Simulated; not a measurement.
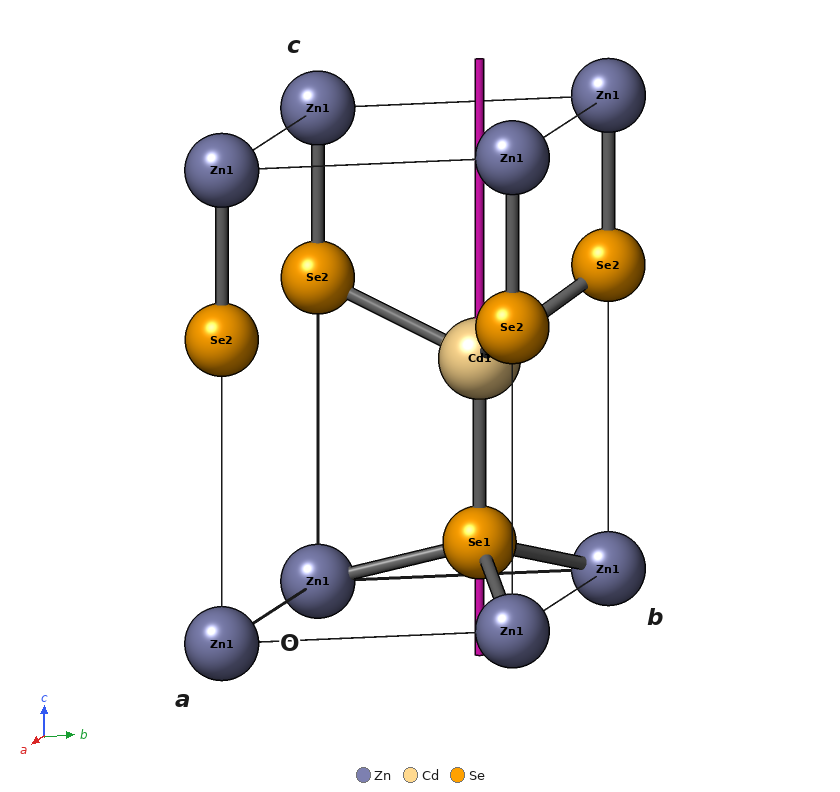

The coloured rod is the axis of a symmetry operation of the crystal. Crystal: ZnCdSe₂, the input geometry of an electronic-structure calculation (not necessarily at equilibrium). The drawing is computed from the coordinates (standard cell, symmetry found to 0.002 Å).

a = 4.225 Å, b = 4.225 Å, c = 6.925 Å, α = 90.00°, β = 90.00°, γ = 120.00°.

| atom | x | y | z |
| --- | --- | --- | --- |
| Zn1 | 0.0000 | 0.0000 | 0.0001 |
| Cd1 | 0.3333 | 0.6667 | 0.4971 |
| Se1 | 0.3333 | 0.6667 | 0.1085 |
| Se2 | 0.0000 | 0.0000 | 0.6422 |

Take the operation x, y, z → −y+1, x−y+1, z.

Q: What kind of operation is it, and where does it lie?

A: It is a 3-fold rotation, about the line along [0 0 1] through (1/3, 2/3, 1/2).

Q: Onto which atom does it carry each atom (up to whole multiples of a, b and c)?

A: Zn1 → Zn1, Cd1 → Cd1, Se1 → Se1, Se2 → Se2.

Q: What is the crystal's space group?

A: No. 156, P3m1.

Timing: the PBE single point behind this (16 atoms in its input) took 6.7 s on 4 threads (processor not recorded). Launch command: `dft run input.yaml --threads 4 --pin off --max-ram 5120MiB --backend cpu --events-out ev --progress --plain --runs-dir out`. The program was a development build.
